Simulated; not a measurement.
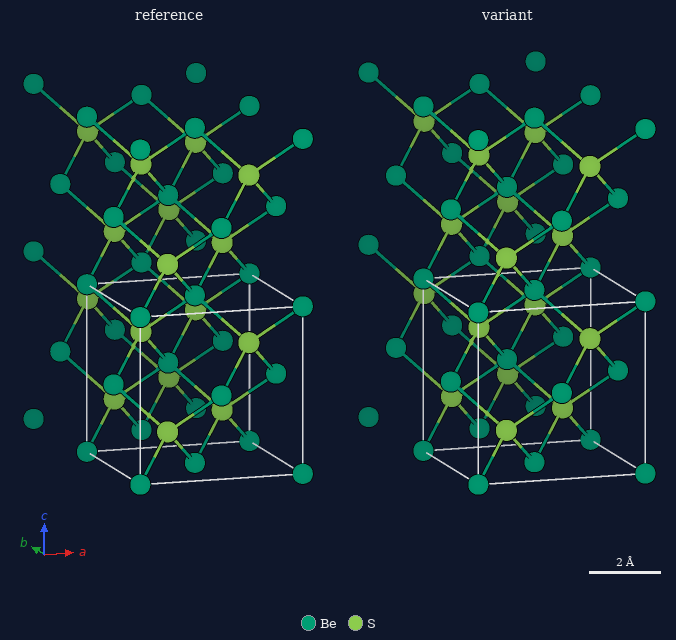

Left: a symmetric starting cell of BeS (made from another compound by putting S in place of Se). Right: the same structure after one change, at the same scale. A ball-and-stick model of the conventional cell (4 times the calculation's cell), repeated 1 × 2 × 2 with one cell outlined, seen slightly off an axis. Lengths and directions refer to the drawn axes.

Method: DFT PBE, scalar-relativistic, plane waves, PAW. (plane-wave cutoff 420 eV; k-point mesh 8 × 8 × 8; occupations gaussian; smearing width 0.02 eV; no spin polarisation)

**What distinguishes the right structure from the left one?**

All lengths are scaled by +2.8 % (volume +8.7 %), the atoms keeping their fractional coordinates. No relaxation follows. The starting cell wasn't computed here and needn't be at equilibrium, so the pressure needn't be due to the change alone.

**How do the computed properties respond?**

The pressure is −5.9 GPa (not all of it need come from the change, since the unchanged cell can be under pressure at this level too). All forces vanish by symmetry. Among the bonded contacts that change: Be–S 2.104 → 2.163 Å. The space group stays F-43m (No. 216).

The PBE single point behind this (2 atoms in its input) took 3.3 s on one thread (processor not recorded). Command: `dft run input.yaml --threads 1 --pin off --max-ram 1331MiB --backend cpu --events-out ev --progress --plain --runs-dir out`. The program was a development build.
